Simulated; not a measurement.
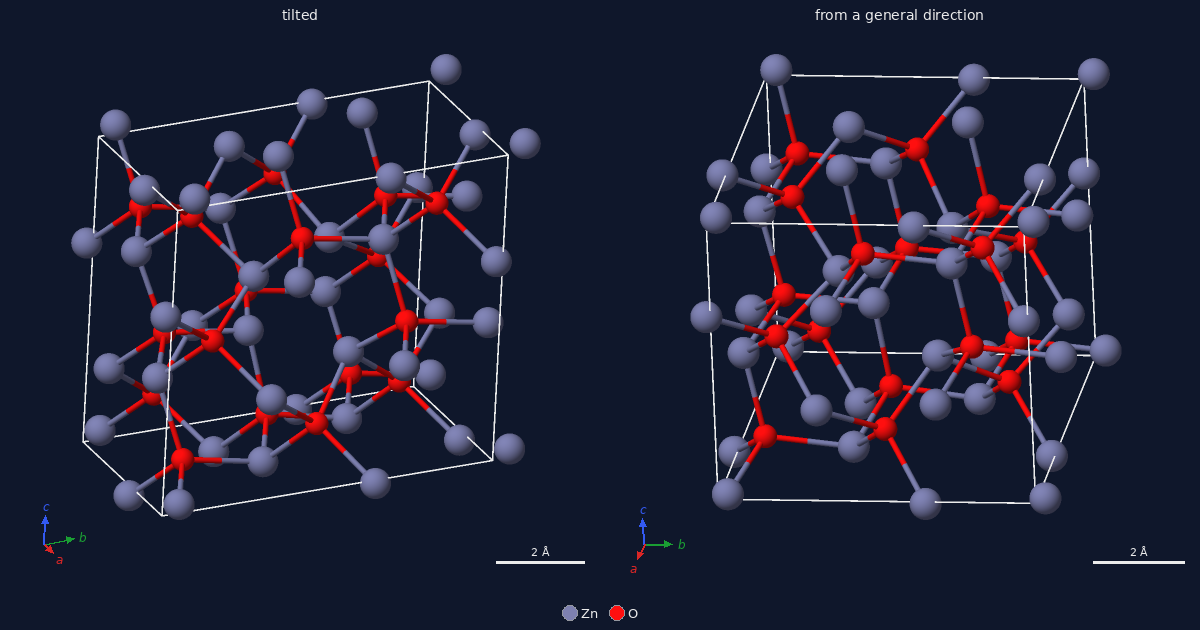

Ball-and-stick drawing of the structure, looking slightly off an axis and from a general direction. One supercell is framed, with atoms on its boundary repeated. The host is ZnO, in a cell of 36 sites, and the cell is neutral.

Q: What kind of defect was put in?

A: An oxygen vacancy. Around the empty site lie four Zn at about 1.7 to 1.8 Å.

Calculation details: DFT PBEsol, scalar-relativistic, plane waves, PAW; plane waves up to 420 eV, the zone sampled with 2×2×2 points, Gaussian smearing of 0.02 eV, collinear spins.

Q: Does the calculation give a net moment?

A: No net moment in this solution.

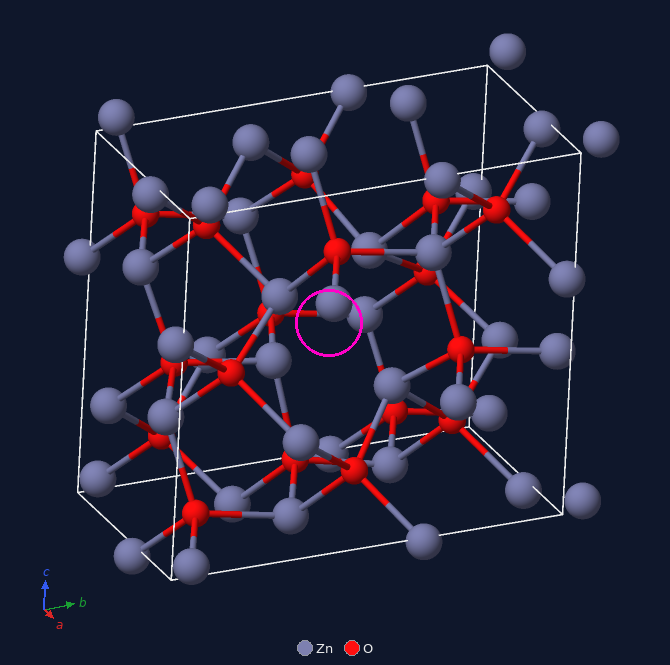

The same cell with a ring at the defect's site.

The atoms were relaxed in the host's cell with DFT PBEsol, scalar-relativistic, plane waves, PAW.

The PBEsol relaxation behind this (35 atoms in its input) needed 2.5 min on 8 threads of Arm Neoverse V1, with a peak memory of 3.1 GiB. The machine was shared, and the program was a development build.
